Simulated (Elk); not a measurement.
# Ba₂N: density-of-states calculation

The run: density-of-states calculation of Ba₂N (R-3m, 3 atoms in the cell). Method and program: DFT, PBE, all-electron APW+lo, core hole, Dirac cores, scalar-relativistic bands, no spin polarisation (Elk 11.2.3 (patched build)).

The structure derives from an entry of the Crystallography Open Database. It belongs to a series of runs on one base structure; here: hole of 1 electron in 3p3/2 of atom 1 (Ba).

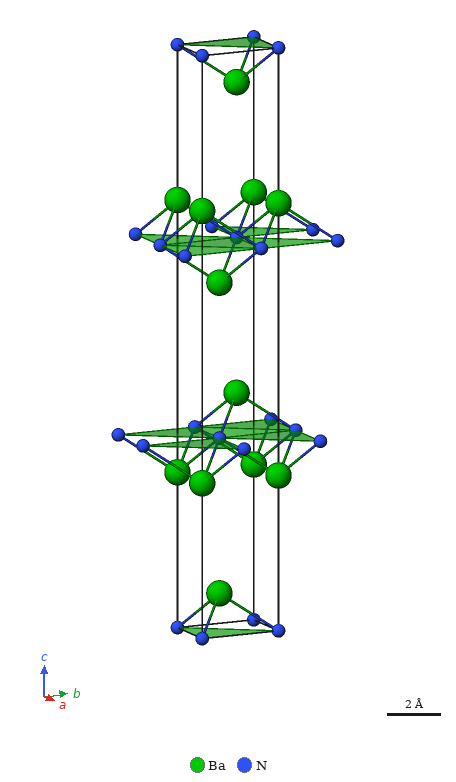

Figure 1. The structure as given in the input (polyhedral view of the cell 3 times as large as that of the calculation, set on its symmetry axes, seen slightly off an axis; polyhedra are completed across the faces of the cell). An atom can appear more than once, as a periodic image.

Key numbers

```json
{"quantity": "outcome", "value": "converged"}
{"quantity": "space group (tolerance 0.01 Å)", "value": "R-3m (166)"}
{"quantity": "total energy", "value": "−16295.388197 hartree"}
{"quantity": "Fermi energy", "value": "0.194422 hartree"}
{"quantity": "hardware", "value": "1 thread of AMD EPYC (Zen 3), 32 GiB of memory available, shared host"}
{"quantity": "wall time", "value": "1.8 min"}
{"quantity": "peak memory", "value": "0.14 GiB"}
```

Input (elk.in)
```
tasks
  0
  10

xctype
  20

rgkmax
  7.0

gmaxvr
  12.0

lmaxapw
  8

lmaxo
  6

lmaxi
  3

nrmtscf
  1.5

nempty
  10

epspot
  1e-06

epsengy
  1e-05

maxscl
  120

lradstp
  4

swidth
  0.001

sppath
  './'

avec
  3.80685327806 2.19788776489 14.12570278158
  -3.80685327806 2.19788776489 14.12570278158
  0.00000000000 -4.39577552977 14.12570278158

atoms
  3
  'Ba_h1.in'
  1
  0.266470000000 0.266470000000 0.266470000000   0.000 0.000 0.000
  'Ba.in'
  1
  0.733530000000 0.733530000000 0.733530000000   0.000 0.000 0.000
  'N.in'
  1
  0.000000000000 0.000000000000 0.000000000000   0.000 0.000 0.000

ngridk
  6 6 6

wplot
  150 100 1
  -0.45 0.75
```

Run as:
```bash
OMP_NUM_THREADS=1 elk
```

Standard output
```
┌─────────────────────────────────┐
│ Elk code version 11.2.3 started │
└─────────────────────────────────┘

Info(readinput): the functional depends on the density's gradient
 twice the muffin-tin radial points are taken where nrmtscf is not given

┌──────────────────┐
│ Current task : 0 │
└──────────────────┘

Info(findsymcrys): atomic basis shift (lattice) :
  0.7335300000      0.7335300000      0.7335300000
See GEOMETRY.OUT for new atomic positions

┌───────────────────┐
│ Current task : 10 │
└───────────────────┘

Info(writedos):
 Total density of states written to TDOS.OUT

 Partial density of states written to PDOS_Sss_Aaaaa.OUT
 for all species and atoms

 Spin-quantisation axis :    0.000000000       0.000000000       1.000000000

 Eigenvalues of a random matrix symmetrised with the site
 symmetries in the Yₗₘ basis written to ELMIREP.OUT for all
 species and atoms. Degenerate eigenvalues correspond to
 irreducible representations of each site symmetry group

 Interstitial density of states written to IDOS.OUT

 Fermi energy is at zero in plots

 DOS units are states/Hartree/unit cell

┌──────────────────┐
│ Elk code stopped │
└──────────────────┘
```

INFO.OUT (set-up, first and last loops)
```
┌─────────────────────────┐
│ Elk code version 11.2.3 │
└─────────────────────────┘

All units are atomic (Hartree, Bohr, etc.)

┌─────────────────────────────────────────────────┐
│ Ground-state run starting from atomic densities │
└─────────────────────────────────────────────────┘

Lattice vectors :
   3.806853278       2.197887765       14.12570278
  -3.806853278       2.197887765       14.12570278
   0.000000000      -4.395775530       14.12570278

Reciprocal lattice vectors :
  0.8252465814      0.4764563359      0.1482683824
 -0.8252465814      0.4764563359      0.1482683824
 -0.1516138105E-16 -0.9529126718      0.1482683825

Unit cell volume      :    709.1416028
Brillouin zone volume :   0.3497893968

Muffin-tin inner radius fraction :   0.1000000000E-01

Nuclei treated as point charges

Species : 1 (Ba_h1)
 parameters loaded from : Ba_h1.in
 name : barium
 nuclear charge    :   -56.00000000
 electronic charge :    56.00000000
 atomic mass :    250331.8071
 muffin-tin radius :    3.020000000
 number of radial points in muffin-tin :   1049
 inner part over the whole radius :   0.9677600028E-02
 number on inner part of muffin-tin    :    757
 approximate nuclear radius :   0.9171481901E-04
 number of mesh points to nuclear radius :    394
 atomic positions (lattice), magnetic fields (Cartesian) :
  1 :   0.00000000  0.00000000  0.00000000    0.00000000  0.00000000  0.00000000

Species : 2 (Ba)
 parameters loaded from : Ba.in
 name : barium
 nuclear charge    :   -56.00000000
 electronic charge :    56.00000000
 atomic mass :    250331.8071
 muffin-tin radius :    3.020000000
 number of radial points in muffin-tin :   1049
 inner part over the whole radius :   0.9677600028E-02
 number on inner part of muffin-tin    :    757
 approximate nuclear radius :   0.9171481901E-04
 number of mesh points to nuclear radius :    394
 atomic positions (lattice), magnetic fields (Cartesian) :
  1 :   0.46706000  0.46706000  0.46706000    0.00000000  0.00000000  0.00000000

Species : 3 (N)
 parameters loaded from : N.in
 name : nitrogen
 nuclear charge    :   -7.000000000
 electronic charge :    7.000000000
 atomic mass :    25532.65216
 muffin-tin radius :    1.940000000
 number of radial points in muffin-tin :    449
 inner part over the whole radius :   0.8751021594E-02
 number on inner part of muffin-tin    :    309
 approximate nuclear radius :   0.4939692610E-04
 number of mesh points to nuclear radius :    136
 atomic positions (lattice), magnetic fields (Cartesian) :
  1 :   0.73353000  0.73353000  0.73353000    0.00000000  0.00000000  0.00000000

Total number of atoms per unit cell :    3
Total muffin-tin volume :    261.3327566
 ratio of muffin-tin to unit cell volume :   0.3685198493

Spin treatment :
 spin-unpolarised

Number of Bravais lattice symmetries :   12
Number of crystal symmetries         :    6
Crystal has no inversion symmetry
Complex Hermitian eigensolver will be used

k-point grid :      6     6     6
k-point offset :    0.000000000       0.000000000       0.000000000
k-point set is reduced with full crystal symmetry group
Total number of k-points :       56

Muffin-tin radius times maximum |G+k| :    7.000000000
 using average radius
Maximum |G+k| for APW functions       :    2.631578947
Maximum (1/2)|G+k|²                   :    3.462603878
Maximum |G| for potential and density :    12.00000000
Constant for pseudocharge density :    9
 order of it for each species :   16  16  16
 order of it for pair densities of each species (exact exchange by exxq0 0: 16) :   13  13   4
Radial integration step length :    4

G-vector grid sizes :     60    60    60
Number of G-vectors :    20735

Maximum angular momentum used for
 APW functions            :    8
 outer part of muffin-tin :    6
 inner part of muffin-tin :    3

Total nuclear charge    :   -119.0000000
Total core charge       :    73.00000000
Total valence charge    :    46.00000000
Total excess charge     :    0.000000000
Total electronic charge :    119.0000000

Effective Wigner radius, rₛ :    1.124689044

Number of empty states         :     30
Total number of valence states :     54
Total number of core states    :     74

Third-order local-orbitals added for an l without core states : T
Total number of local-orbitals :     72

Exchange-correlation functional :     20     0     0
 Perdew-Burke-Ernzerhof, Phys. Rev. Lett. 77, 3865 (1996)
 gradient requirement :    1
 generalised gradient approximation (GGA)

Smearing type :    3
 Fermi-Dirac
Smearing width :   0.1000000000E-02
Effective electronic temperature (K) :    315.7750248

Mixing type :    3
 Broyden mixing, J. Phys. A: Math. Gen. 17, L317 (1984)

Kohn-Sham potential initialised from atomic data

┌──────────────────────────────┐
│ Self-consistent loop started │
└──────────────────────────────┘

┌─────────────────┐
│ Loop number : 1 │
└─────────────────┘

Energies :
 Fermi                       :     0.25517071758376E-02
 sum of occupied eigenvalues :     -10087.600200782
 electron kinetic            :      17413.783026581
 core electron kinetic       :      16828.147376692
 Coulomb                     :     -33305.831091693
 Coulomb potential           :     -26889.442545653
 nuclear-nuclear             :     -1240.9911737420
 electron-nuclear            :     -37261.660498939
 Hartree                     :      5196.8205809874
 Madelung                    :     -19861.109818867
 xc potential                :     -611.94068171004
 exchange                    :     -397.30329776314
 correlation                 :     -6.3620921216680
 electron entropic           :    -0.30604414536381E-02
 total energy                :     -16295.716515439

Charges :
 core                        :    73.00000000
 valence                     :    46.00000000
 interstitial                :    2.644884643
 muffin-tins (core leakage)
  species : 1 (Ba_h1)
   atom 1                    :    55.12195561     ( -0.2806349286E-06)
  species : 2 (Ba)
   atom 1                    :    53.73252408     (  0.3124010632E-06)
  species : 3 (N)
   atom 1                    :    7.500635661     ( -0.9191855579E-06)
 total in muffin-tins        :    116.3551154
 total calculated charge     :    118.9962882
 total charge                :    119.0000000
 error                       :   0.3711767045E-02

┌─────────────────┐
│ Loop number : 2 │
└─────────────────┘

Energies :
 Fermi                       :     0.12368336468523E-01
 sum of occupied eigenvalues :     -10086.839612624
 electron kinetic            :      17413.342299317
 core electron kinetic       :      16828.373485488
 Coulomb                     :     -33305.091633249
 Coulomb potential           :     -26890.433218335
 nuclear-nuclear             :     -1240.9911737420
 electron-nuclear            :     -37259.184559545
 Hartree                     :      5195.0841000377
 Madelung                    :     -19859.875024082
 xc potential                :     -609.74869360638
 exchange                    :     -397.23728495081
 correlation                 :     -6.3613401970828
 electron entropic           :    -0.31114281642762E-02
 total energy                :     -16295.351070508

Charges :
 core                        :    73.00000000
 valence                     :    46.00000000
 interstitial                :    2.676052614
 muffin-tins (core leakage)
  species : 1 (Ba_h1)
   atom 1                    :    55.10362908     ( -0.2748410495E-06)
  species : 2 (Ba)
   atom 1                    :    53.74275706     (  0.3112028750E-06)
  species : 3 (N)
   atom 1                    :    7.477561249     ( -0.9190731944E-06)
 total in muffin-tins        :    116.3239474
 total calculated charge     :    118.9963175
 total charge                :    119.0000000
 error                       :   0.3682463085E-02

RMS change in Kohn-Sham potential (target) :    1.187711453     (  0.1000000000E-05)
Absolute change in total energy (target)   :   0.3654449301     (  0.1000000000E-04)

[... loops left out ...]

┌──────────────────┐
│ Loop number : 30 │
└──────────────────┘

Energies :
 Fermi                       :     0.19442164008085
 sum of occupied eigenvalues :     -10069.382224731
 electron kinetic            :      17392.029908876
 core electron kinetic       :      16827.872191091
 Coulomb                     :     -33286.064411666
 Coulomb potential           :     -26937.469822540
 nuclear-nuclear             :     -1240.9911737420
 electron-nuclear            :     -37173.673595092
 Hartree                     :      5128.6003571679
 Madelung                    :     -19817.329500396
 xc potential                :     -523.94231106586
 exchange                    :     -395.02080744952
 correlation                 :     -6.3322875888864
 electron entropic           :    -0.59132111917522E-03
 total energy                :     -16295.388189150

Charges :
 core                        :    73.00000000
 valence                     :    46.00000000
 interstitial                :    4.261480888
 muffin-tins (core leakage)
  species : 1 (Ba_h1)
   atom 1                    :    53.95724022     ( -0.2348352979E-06)
  species : 2 (Ba)
   atom 1                    :    54.17560047     (  0.2840467346E-06)
  species : 3 (N)
   atom 1                    :    6.605678414     ( -0.9180305258E-06)
 total in muffin-tins        :    114.7385191
 total calculated charge     :    118.9972701
 total charge                :    119.0000000
 error                       :   0.2729890671E-02

RMS change in Kohn-Sham potential (target) :   0.4353740176E-06 (  0.1000000000E-05)
Absolute change in total energy (target)   :   0.8157836419E-05 (  0.1000000000E-04)

Convergence targets achieved

┌──────────────────┐
│ Loop number : 31 │
└──────────────────┘

Energies :
 Fermi                       :     0.19442164801859
 sum of occupied eigenvalues :     -10069.382230732
 electron kinetic            :      17392.029915672
 core electron kinetic       :      16827.872184493
 Coulomb                     :     -33286.064425377
 Coulomb potential           :     -26937.469784607
 nuclear-nuclear             :     -1240.9911737420
 electron-nuclear            :     -37173.673660796
 Hartree                     :      5128.6004091615
 Madelung                    :     -19817.329533073
 xc potential                :     -523.94236179715
 exchange                    :     -395.02080886041
 correlation                 :     -6.3322876124231
 electron entropic           :    -0.59132015640366E-03
 total energy                :     -16295.388197497

Charges :
 core                        :    73.00000000
 valence                     :    46.00000000
 interstitial                :    4.261479660
 muffin-tins (core leakage)
  species : 1 (Ba_h1)
   atom 1                    :    53.95724112     ( -0.2348333012E-06)
  species : 2 (Ba)
   atom 1                    :    54.17560036     (  0.2840477578E-06)
  species : 3 (N)
   atom 1                    :    6.605678854     ( -0.9180303291E-06)
 total in muffin-tins        :    114.7385203
 total calculated charge     :    118.9972701
 total charge                :    119.0000000
 error                       :   0.2729891222E-02

┌──────────────────────────────┐
│ Self-consistent loop stopped │
└──────────────────────────────┘

Wrote STATE.OUT
```

File LINENGY.OUT
```
Species : 1 (Ba_h1), atom : 1
 APW functions :
  l = 0, energy derivative = 0 :   0.1500000000
  l = 1, energy derivative = 0 :   0.1500000000
  l = 2, energy derivative = 0 :   0.1500000000
  l = 3, energy derivative = 0 :   0.1500000000
  l = 4, energy derivative = 0 :   0.1500000000
  l = 5, energy derivative = 0 :   0.1500000000
  l = 6, energy derivative = 0 :   0.1500000000
  l = 7, energy derivative = 0 :   0.1500000000
  l = 8, energy derivative = 0 :   0.1500000000
 local-orbital functions :
  l.o. = 1, l = 0, energy derivative = 0 :   0.1500000000
  l.o. = 1, l = 0, energy derivative = 1 :   0.1500000000
  l.o. = 2, l = 1, energy derivative = 0 :   0.1500000000
  l.o. = 2, l = 1, energy derivative = 1 :   0.1500000000
  l.o. = 3, l = 2, energy derivative = 0 :   0.1500000000
  l.o. = 3, l = 2, energy derivative = 1 :   0.1500000000
  l.o. = 4, l = 2, energy derivative = 0 :   0.1500000000
  l.o. = 4, l = 2, energy derivative = 0 :   -3.335432434
  l.o. = 5, l = 0, energy derivative = 0 :   0.1500000000
  l.o. = 5, l = 0, energy derivative = 0 :  -0.9692284391
  l.o. = 6, l = 1, energy derivative = 0 :   0.1500000000
  l.o. = 6, l = 1, energy derivative = 0 :  -0.3739774116
  l.o. = 7, l = 3, energy derivative = 0 :   0.5000000000
  l.o. = 7, l = 3, energy derivative = 1 :   0.5000000000
  l.o. = 8, l = 3, energy derivative = 0 :   0.5000000000
  l.o. = 8, l = 3, energy derivative = 1 :   0.5000000000
  l.o. = 8, l = 3, energy derivative = 2 :   0.5000000000

Species : 2 (Ba), atom : 1
 APW functions :
  l = 0, energy derivative = 0 :   0.1500000000
  l = 1, energy derivative = 0 :   0.1500000000
  l = 2, energy derivative = 0 :   0.1500000000
  l = 3, energy derivative = 0 :   0.1500000000
  l = 4, energy derivative = 0 :   0.1500000000
  l = 5, energy derivative = 0 :   0.1500000000
  l = 6, energy derivative = 0 :   0.1500000000
  l = 7, energy derivative = 0 :   0.1500000000
  l = 8, energy derivative = 0 :   0.1500000000
 local-orbital functions :
  l.o. = 1, l = 0, energy derivative = 0 :   0.1500000000
  l.o. = 1, l = 0, energy derivative = 1 :   0.1500000000
  l.o. = 2, l = 1, energy derivative = 0 :   0.1500000000
  l.o. = 2, l = 1, energy derivative = 1 :   0.1500000000
  l.o. = 3, l = 2, energy derivative = 0 :   0.1500000000
  l.o. = 3, l = 2, energy derivative = 1 :   0.1500000000
  l.o. = 4, l = 2, energy derivative = 0 :   0.1500000000
  l.o. = 4, l = 2, energy derivative = 0 :   -2.882138160
  l.o. = 5, l = 0, energy derivative = 0 :   0.1500000000
  l.o. = 5, l = 0, energy derivative = 0 :  -0.8274623533
  l.o. = 6, l = 1, energy derivative = 0 :   0.1500000000
  l.o. = 6, l = 1, energy derivative = 0 :  -0.2594265123
  l.o. = 7, l = 3, energy derivative = 0 :   0.5000000000
  l.o. = 7, l = 3, energy derivative = 1 :   0.5000000000
  l.o. = 8, l = 3, energy derivative = 0 :   0.5000000000
  l.o. = 8, l = 3, energy derivative = 1 :   0.5000000000
  l.o. = 8, l = 3, energy derivative = 2 :   0.5000000000

Species : 3 (N), atom : 1
 APW functions :
  l = 0, energy derivative = 0 :   0.1500000000
  l = 1, energy derivative = 0 :   0.1500000000
  l = 2, energy derivative = 0 :   0.1500000000
  l = 3, energy derivative = 0 :   0.1500000000
  l = 4, energy derivative = 0 :   0.1500000000
  l = 5, energy derivative = 0 :   0.1500000000
  l = 6, energy derivative = 0 :   0.1500000000
  l = 7, energy derivative = 0 :   0.1500000000
  l = 8, energy derivative = 0 :   0.1500000000
 local-orbital functions :
  l.o. = 1, l = 0, energy derivative = 0 :   0.1500000000
  l.o. = 1, l = 0, energy derivative = 1 :   0.1500000000
  l.o. = 2, l = 1, energy derivative = 0 :   0.1500000000
  l.o. = 2, l = 1, energy derivative = 1 :   0.1500000000
  l.o. = 3, l = 0, energy derivative = 0 :   0.1500000000
  l.o. = 3, l = 0, energy derivative = 0 :  -0.1210045333
  l.o. = 4, l = 1, energy derivative = 0 :   0.1500000000
  l.o. = 4, l = 1, energy derivative = 1 :   0.1500000000
  l.o. = 4, l = 1, energy derivative = 2 :   0.1500000000
```

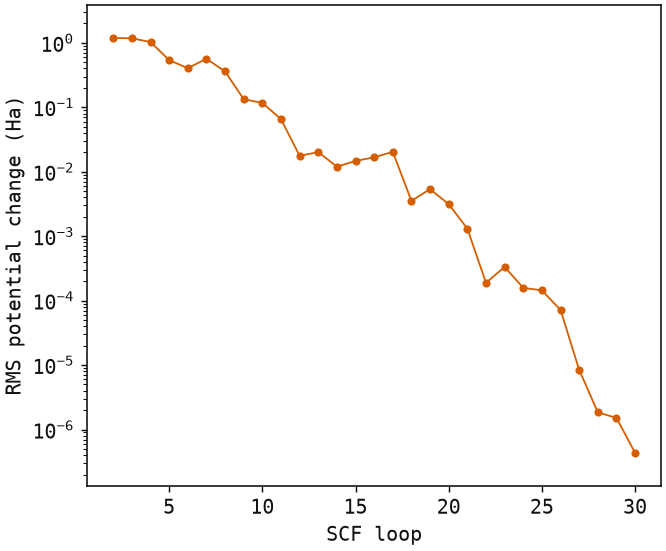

Figure 2. Convergence of the self-consistent field: RMS potential change against the SCF loop. The residual falls almost steadily, with no more than small rises.

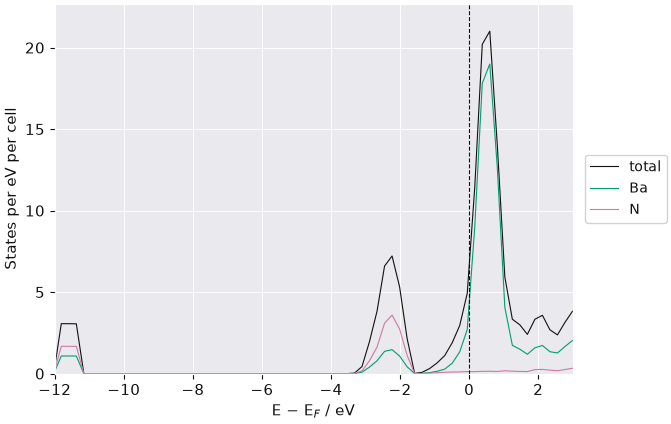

Figure 3. Density of states (resolved by atom and angular momentum inside the muffin-tin spheres), with energies from the Fermi level.
